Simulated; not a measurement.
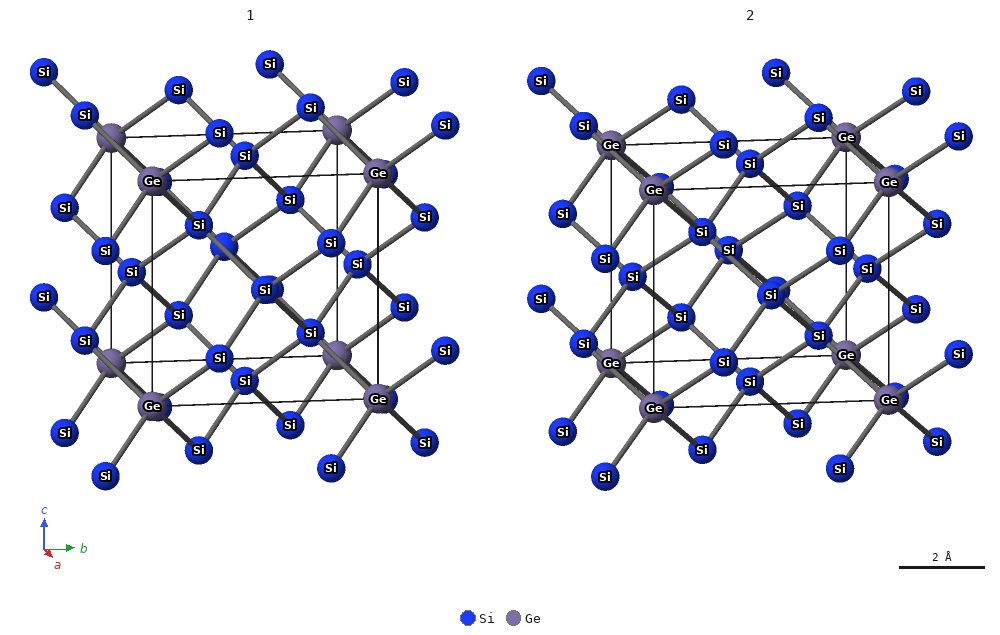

Two geometries of crystalline Si$_{7}$Ge (set up in P-43m): one is the relaxed structure, the other was perturbed away from it. Style: ball-and-stick. Shown: the cell of the calculation, slightly off an axis.

Theory: DFT PBEsol, scalar-relativistic, plane waves, PAW. (plane-wave cutoff 420 eV; k-point mesh 8 × 8 × 8; occupations gaussian; smearing width 0.01 eV; no spin polarisation)

### Which one is perturbed?

Structure 2 is the perturbed one. Biaxial strain in the a–b plane, +4.0 %, is applied. The c axis and the atoms are relaxed. It costs 30.7 meV per atom. The pressure goes from 0.0 to −3.8 GPa. The principal stresses (compression positive) are 0.0 GPa along c and −5.8 GPa across it. The volume changes by +4.6 %, with a = b 5.459 → 5.678 Å (+4.0 %), c 5.459 → 5.281 Å (−3.3 %). No atom moves by more than 0.005 Å relative to the cell. Near-neighbour distances before and after: Ge–Si 2.388 → 2.428 Å, Si–Si 2.356 → 2.394 Å. The space group (tolerance 0.01 Å) goes from P-43m (No. 215) to P-42m (No. 111).

Wall-clock times with 8 atoms in the input, where recorded: PBEsol single point, 13 s; PBEsol cell relaxation, 93 s. They ran on 2 threads of Arm Neoverse V1. This isn't a like-for-like benchmark. The hosts were shared with other jobs. The program was a development build.
